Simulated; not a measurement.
**HfRh₃: 6 runs along one coordinate**

System: HfRh₃ (4 atoms in the cell).
Method: DFT PBEsol, scalar-relativistic, plane waves, PAW, no spin polarisation.

The 6 runs differ only in the geometry, by a strain of the cell at fixed fractional positions. Against run 4, the strain is εzz = η. The structure derives from an entry of the Crystallography Open Database.

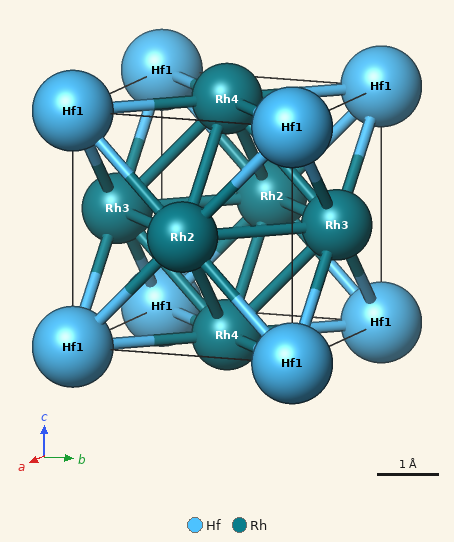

Figure 1. The structure of run 4 (ball-and-stick view of the cell of the calculation, seen slightly off an axis; atoms are numbered from 1 in the order of the input). An atom can appear more than once, as a periodic image.

### Input of run 4
```yaml
crystal:
  lattice:
    - [3.89465017, 0.0, 0.0]
    - [0.0, 3.89465017, 0.0]
    - [0.0, 0.0, 3.9530699226]
  atoms:
    - { symbol: Hf, position: [0.0, 0.0, 0.0] }
    - { symbol: Rh, position: [0.0, 0.5, 0.5] }
    - { symbol: Rh, position: [0.5, 0.0, 0.5] }
    - { symbol: Rh, position: [0.5, 0.5, 0.0] }
basis:
  ecutwfc: 420
kpoints:
  mp_grid: { grid: [14, 14, 14] }
hamiltonian:
  xc: pbesol
scf:
  occupations: { method: gaussian, width: 0.1 }
output:
  forces: true
  stress: true
  eigenvalues: true
```

Command:
```bash
dft run input.yaml --threads 1 --pin off --max-ram 2560MiB --backend cpu --events-out ev --progress --plain --runs-dir out
```

Run 2 differs from it as follows:
```diff
-    - [0.0, 0.0, 3.9530699226]
+    - [0.0, 0.0, 3.8362304175]
```

### Results, with one run withheld

| run | strain parameter η (%) | free energy per atom, from the lowest run given (meV) | pressure (GPa) |
| --- | --- | --- | --- |
| 1 | −5.9113 | 37.23 | 12.88 |
| 2 | −2.9557 | ? | ? |
| 3 | −1.4778 | 0.00 | 0.02 |
| 4 | 0.0000 | 3.64 | −3.49 |
| 5 | 1.4778 | 14.16 | −6.67 |
| 6 | 2.9557 | 30.89 | −9.54 |

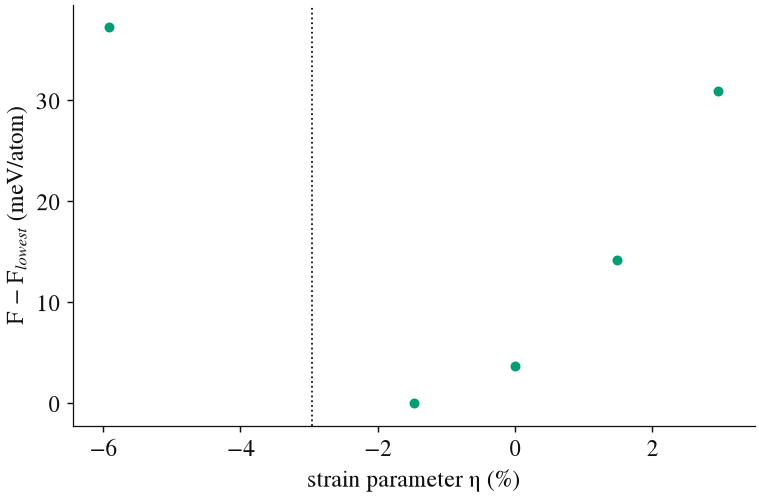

Figure 2. Free energy per atom of the runs given; the dotted line marks run 2.

Estimate the energy of run 2 from the others.

A cubic polynomial in the coordinate, fitted to the 5 runs given, misses them by under 0.01 meV per atom. With x = η + 0.5911, it reads F = 1.3188 + 2.9674 x + 1.639 x² − 0.03524 x³ (meV per atom). At run 2 it gives 3.93 meV per atom, and the run itself gives 3.93. The fit has its minimum at η = −1.4714 %.

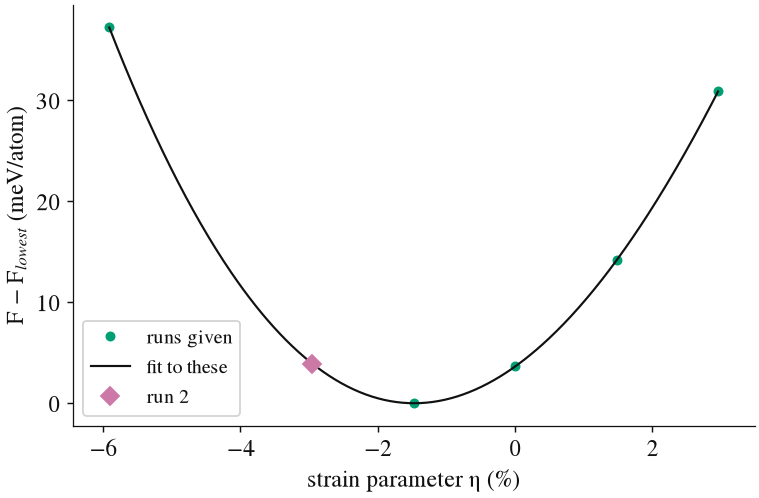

Figure 3. The fit and the withheld run.

### Output, shortened to warnings, some set-up lines, iterations and results (run 2)
```
Basis set: ecut = 420 eV, 1157 PW (Γ), exchange–correlation on 54×54×54 points (8 copies of the dense FFT grid, shifted against one another)
Symmetry: 16 space group operations
k-points: 288 of 2744
Initial density: superposition of atomic densities (neutral atoms: chi_scale 0, normalization atom), corrected by the library's trained network
[...]
SCF iter   1: F=—  HF=-34617.215526 eV  |F-HF|=—  |Δ(HF+E_count)|=         —  Δρ=1.70e-2  dr2=1.99e-1  ethr=1.77e-3  ⟨swp⟩=5.4  Hψ=42714  notcnv=0  defer=17
SCF iter   2: F=—  HF=-34617.192523 eV  |F-HF|=—  |Δ(HF+E_count)|=   2.30e-2  Δρ=7.92e-3  dr2=4.88e-2  ethr=2.59e-4  ⟨swp⟩=1.1  Hψ=15892  notcnv=0  defer=56
SCF iter   3: F=—  HF=-34617.184836 eV  |F-HF|=—  |Δ(HF+E_count)|=   7.69e-3  Δρ=1.38e-3  dr2=1.41e-3  ethr=6.33e-5  ⟨swp⟩=2.1  Hψ=15236  notcnv=0  defer=56
SCF iter   4: F=—  HF=-34617.184577 eV  |F-HF|=—  |Δ(HF+E_count)|=   2.59e-4  Δρ=3.90e-4  dr2=1.86e-4  ethr=1.83e-6  ⟨swp⟩=2.0  Hψ=19432  notcnv=0  defer=56
SCF iter   5: F=—  HF=-34617.184548 eV  |F-HF|=—  |Δ(HF+E_count)|=   2.97e-5  Δρ=2.33e-4  dr2=1.69e-5  ethr=2.42e-7  ⟨swp⟩=2.0  Hψ=22521  notcnv=0  defer=56
SCF iter   6: F=—  HF=-34617.184538 eV  |F-HF|=—  |Δ(HF+E_count)|=   9.96e-6  Δρ=6.67e-5  dr2=1.00e-6  ethr=2.19e-8  ⟨swp⟩=3.0  Hψ=23195  notcnv=0  defer=56
SCF iter   7: F=-34617.184537 eV  HF=-34617.184537 eV  |F-HF|=4.71e-9  |Δ(HF+E_count)|=   3.78e-7  Δρ=7.73e-6  dr2=1.55e-8  ethr=1.30e-10  ⟨swp⟩=8.3  Hψ=55453  notcnv=0
SCF 1 converged in 7 iterations: F = -34617.184537 eV  dr2 = 1.55e-8
SCF converged after 7 iterations
Free energy (F): -34617.184537 eV
Harris-Foulkes:  -34617.184537 eV  (|F-HF|=4.71e-9)
Internal energy: -34617.166148 eV  (E = F + TS)
E sigma→0 (E₀):  -34617.175342 eV
Entropy (-TS):   -0.018390 eV (-4.597 meV/atom)
Fermi energy:    23.121450 eV
--- Per-component energies (eV) ---
  E_band       = -62.406656
  E_kinetic    = 2153.176622
  E_local      = -9215.421970  (includes V_loc(G=0)·N_el)
  E_nonlocal   = -167.551357
  E_hartree    = 3836.414424
  E_xc         = -963.734565
  E_vxc        = -1105.343670  (∫ρ·V_xc dr)
  E_paw        = -17381.027342  (= ΣΔE_a)
  E_vpaw       = 599.904004  (= ΣTr[D̂ρ^β])
  E_aug_tail   = 0.002548  (compensation charges beyond the density's cutoff)
  E_ewald      = -12881.104199
  E_core_change = 2.079691  (= ΣΔE_core)
  E_smearing   = -0.018390  (= −TS)
  E_closure    = -0.000000  (closes the sum)
  Σ components = -34617.184537   (vs F -34617.184537, Δ=0.00e0)
--- Forces (eV/Å), atoms counted from 1 ---
  atom   1  Hf     0.00000000     0.00000000     0.00000000
  atom   2  Rh     0.00000000    -0.00000000     0.00000000
  atom   3  Rh     0.00000000    -0.00000000    -0.00000000
  atom   4  Rh     0.00000000    -0.00000000    -0.00000000
  max |Σ_I F_I| component: 2.93e-28 eV/Å
--- Stress (GPa, compression-positive) ---
        2.966737      -0.000000      -0.000000
       -0.000000       2.966737      -0.000000
       -0.000000      -0.000000       5.747321
  P = ⅓ Tr σ = 3.8936 GPa (38.936 kbar)
```

Notes: Spin–orbit coupling is left out, which matters for Hf.

Cost: 6 timed runs behind this (PBEsol single point; inputs of 4 atoms) took 18 to 42 s of wall time each (median 41 s), on one thread of Arm Neoverse V1. The hosts were shared, and the program was a development build.
